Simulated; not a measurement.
LaAlO3

Input file:

```
crystal:
  lattice:
    - [2.68139665, 1.54810508, 4.36413632]
    - [-2.68139665, 1.54810508, 4.36413632]
    - [0.0, -3.09621016, 4.36413632]
  atoms:
    - { symbol: La, position: [0.25, 0.25, 0.25] }
    - { symbol: La, position: [0.75, 0.75, 0.75] }
    - { symbol: Al, position: [1.0, 0.0, 0.0] }
    - { symbol: Al, position: [0.5, 0.5, 0.5] }
    - { symbol: O, position: [0.7817281, 0.25, 0.7182719] }
    - { symbol: O, position: [0.25, 0.7182719, 0.7817281] }
    - { symbol: O, position: [0.7182719, 0.7817281, 0.25] }
    - { symbol: O, position: [0.2182719, 0.75, 0.2817281] }
    - { symbol: O, position: [0.2817281, 0.2182719, 0.75] }
    - { symbol: O, position: [0.75, 0.2817281, 0.2182719] }
basis:
  ecutwfc: 420
kpoints:
  mp_grid: { grid: [6, 6, 6] }
hamiltonian:
  xc: lda
scf:
  occupations: { method: gaussian, width: 0.02 }
output:
  forces: true
  stress: true
  eigenvalues: true
  write_density: true
  write_potential: true
  elf: true
  volumetric_format: npy
relax:
  adjacent_minimum: "off"
  f_tol: 0.005
  max_steps: 80
  cell: { stress_tol: 0.05 }
```

Command:

```sh
dft run input.yaml --threads 8 --pin off --max-ram 20480MiB --backend cpu --events-out ev --progress --plain --runs-dir out
```

Below, planes, directions and counts refer to the conventional cell (a = 5.30 Å, b = 5.30 Å, c = 12.93 Å, α = 90.00°, β = 90.00°, γ = 120.00°).

The fields are those of the relaxed geometry.

Space group R-3c; a structure from a database of computed crystals, not necessarily the ambient phase.

The calculation used an electronic-structure code, DFT LDA, scalar-relativistic, plane waves, PAW.

Core electrons are frozen (PAW), and the valence fields are smoothed inside the atomic spheres.

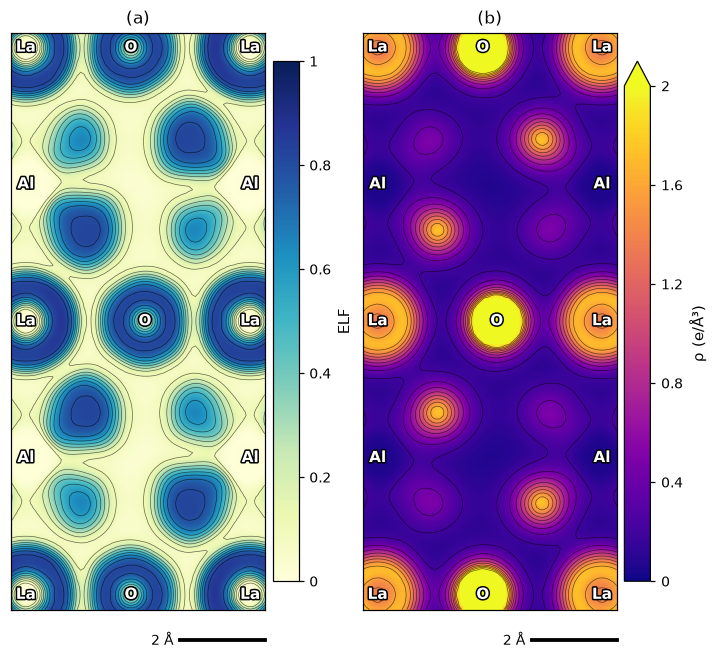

Figure 1. (a) electron localisation function; (b) valence pseudo-density on the (010) plane of the conventional cell.

Describe what can be read from this map.

Answer. Atoms in the plane: La, Al and O. Atoms just off the plane (O, 0.6 Å away) can leave unmarked features too. La–O (2.49 Å): ρ at the midpoint is about 0.4 e/Å³; the ELF is about 0.20 at the midpoint; a closed-shell, largely ionic contact. La–O (2.82 Å): ρ is about 0.2 e/Å³ halfway; the ELF is about 0.10 at the midpoint; a largely ionic contact. Between the atoms the lowest density in this plane is 0.07 e/Å³. The features right at La lie inside the PAW spheres, where the map follows smoothed inner orbitals and isn't to be read closely.

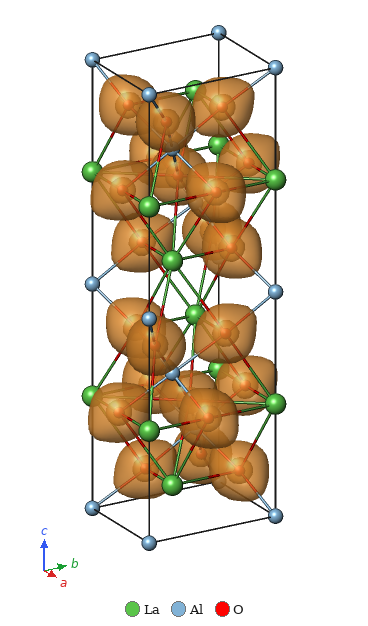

Figure 2. Isosurface of the electron localisation function at 0.7 (orange), seen slightly off an axis. Core shells and regions of very low density are left out. Sticks mark near contacts.

What do the ELF domains correspond to?

Answer. The surface consists of 18 regions on O in which the atom's valence shell and bonds are merged, counted in one cell of 30 atoms. Any copies at cell faces, edges or corners count once.


Al–O (1.88 Å): the ELF peaks at about 0.85 in the valence shell of O, 0.7 Å from its nucleus, and is about 0.80 at the midpoint.

Does the calculation give a band gap?

Answer. It is gapped, with a Kohn–Sham gap of 3.9 eV on the k-point mesh (the band edges may lie off the mesh, which would make the gap smaller).

A run of the LDA cell relaxation behind this (10 atoms in its input) took 4.3 s (wall time) on 8 threads of AMD EPYC 9R45 (Zen 5), with a peak memory of 0.71 GiB. The host was shared with other jobs. The program was a development build.
